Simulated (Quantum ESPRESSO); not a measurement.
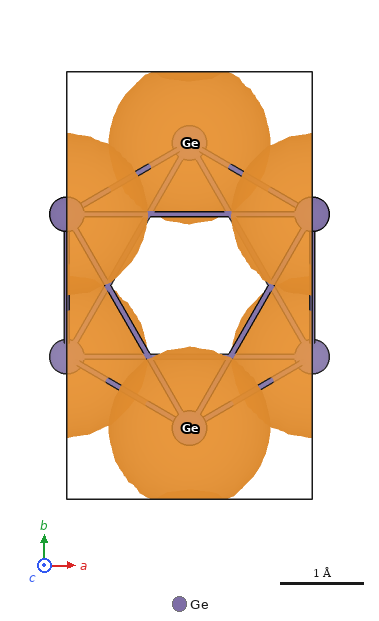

*Ge. Isosurface of the valence electron density at 0.4 e/Å³ (orange), seen along the c axis. Sticks mark near contacts.*

Space group Cmcm; a cell that goes back to a database of computed crystals (as listed there, or changed since), not necessarily the ambient phase.

These are results of Kohn-Sham DFT of a periodic cell, PBEsol, GBRV 1.5 PBEsol in Quantum ESPRESSO, not measurements.

In a pseudopotential calculation such maps are meaningful between the atoms, not at the nuclei.

```xyz
4
Lattice="2.9761 0.0000 0.0000 0.0000 5.1894 0.0000 0.0000 0.0000 4.7276" Properties=species:S:1:pos:R:3 pbc="T T T"
Ge    0.0000    3.4590    3.5457
Ge    1.4881    0.8643    3.5457
Ge    0.0000    1.7304    1.1819
Ge    1.4881    4.3251    1.1819
```

Question: What does this surface tell about the bonding?

Answer: At this value the density breaks into separate islands; it holds about 80 % of the electrons treated as valence. It bridges none of the near contacts. It is pinched off along the sampled Ge–Ge (2.92 Å) and Ge–Ge (2.98 Å) contacts. On the grid the lowest density along these lines, outside the cores, is 0.21 e/Å³ (Ge–Ge, 2.92 Å) and 0.2 e/Å³ (Ge–Ge, 2.98 Å).

The PBEsol single point behind this (2 atoms in its input) took 18 s of wall time on 2 MPI ranks of Arm Neoverse V2. The host was shared with other jobs, which can slow a run. The version of Quantum ESPRESSO was 7.5.
